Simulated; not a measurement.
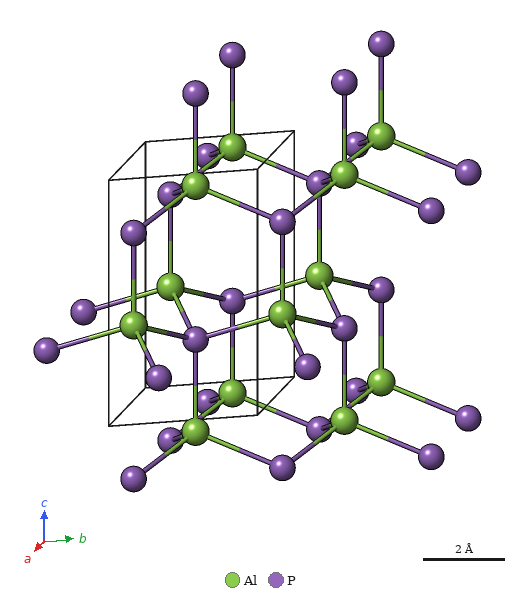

Reference structure: a symmetric starting cell of AlP. A ball-and-stick model of the cell of the calculation, repeated 2 × 2 × 1 with one cell outlined, seen slightly off an axis.

Computed with an electronic-structure code, DFT PBEsol, scalar-relativistic, plane waves, PAW. Set-up: plane-wave cutoff 420 eV; k-point mesh 9 × 9 × 4; occupations gaussian; smearing width 0.02 eV; no spin polarisation.

Change: The cell is strained by −6.7 % along c and +2.3 % across it (volume −2.5 %) and atoms are displaced by up to 0.09 Å (root mean square over those that move 0.06 Å) relative to the cell. No relaxation follows. The starting cell wasn't computed here and needn't be at equilibrium, so the pressure needn't be due to the change alone.

### What is the effect?

The pressure is 3.5 GPa (not all of it need come from the change, since the unchanged cell can be under pressure at this level too). The principal stresses (compression positive) are 16.3 GPa along c and −3.0 GPa across it. The largest force is 2.8 eV/Å, on a P atom. The forces point partly back along the displacements (cosine −0.56). Among the bonded contacts that change: Al–P 2.370 → 2.146 to 2.410 Å. The space group (tolerance 0.01 Å) goes from P6_3mc (No. 186) to P3m1 (No. 156).

The changed structure in the same view:

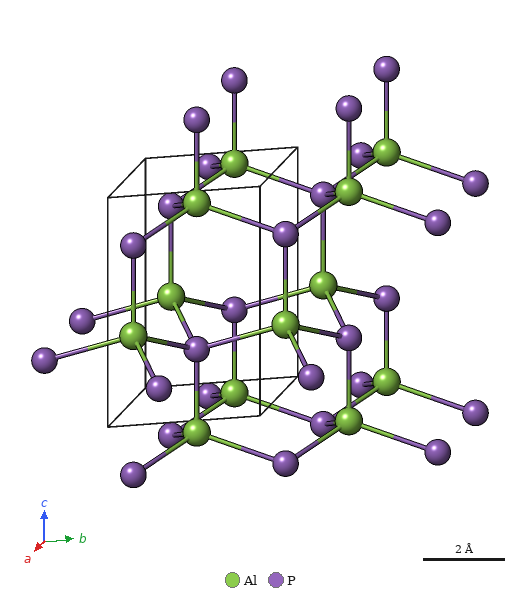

The PBEsol single point behind this (4 atoms in its input) took 6.5 s of wall time on one thread (processor not recorded). The command was `dft run input.yaml --threads 1 --pin off --max-ram 1331MiB --backend cpu --events-out ev --progress --plain --runs-dir out`. The program was a development build.
